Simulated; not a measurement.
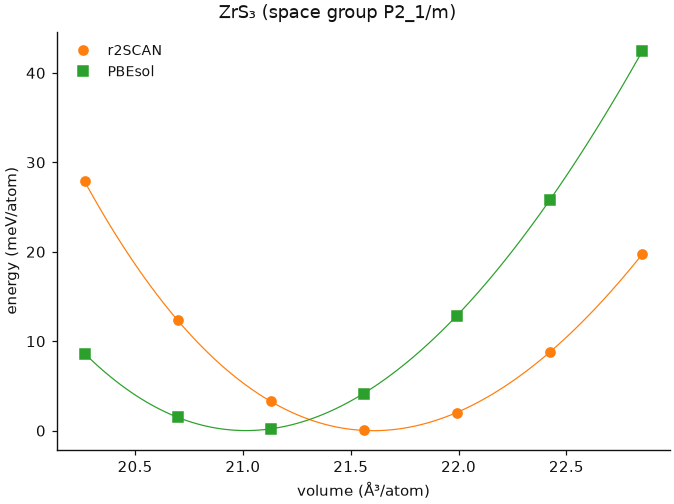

Computed with an electronic-structure code: plane-wave DFT, no spin polarisation; energies at scaled volumes of the given cell, shape and fractions fixed, counted from the fit's minimum, third-order Birch-Murnaghan fit. All runs: no spin polarisation.

```tsv
setting	value
k mesh	5×7×3
occupations	Fermi–Dirac
smearing width	0.05 eV
potentials	built-in PAW
```

**Figure.** Energy against volume, with one curve for each functional, for ZrS₃ (space group P2_1/m).

Settings that differ: r2SCAN: density cutoff 2000 eV, wave cutoff 500 eV; PBEsol: density cutoff 1680 eV, wave cutoff 420 eV.

The fitted equilibrium volumes, smallest first, are PBEsol 21.013, r2SCAN 21.604 Å³/atom. The fitted bulk moduli, smallest first, are r2SCAN 96.6, PBEsol 97.7 GPa.

Caveats: the atomic fractions, and in a volume scan the shape, are frozen while scaling, which makes layered, chain and framework solids too stiff.

Cost: 16 timed runs behind this (inputs of 8 atoms) took 3.6 to 69 s of wall time each (median 7.7 s), on 4 threads of Arm Neoverse V1. The hosts were shared with other jobs. The program was a development build.
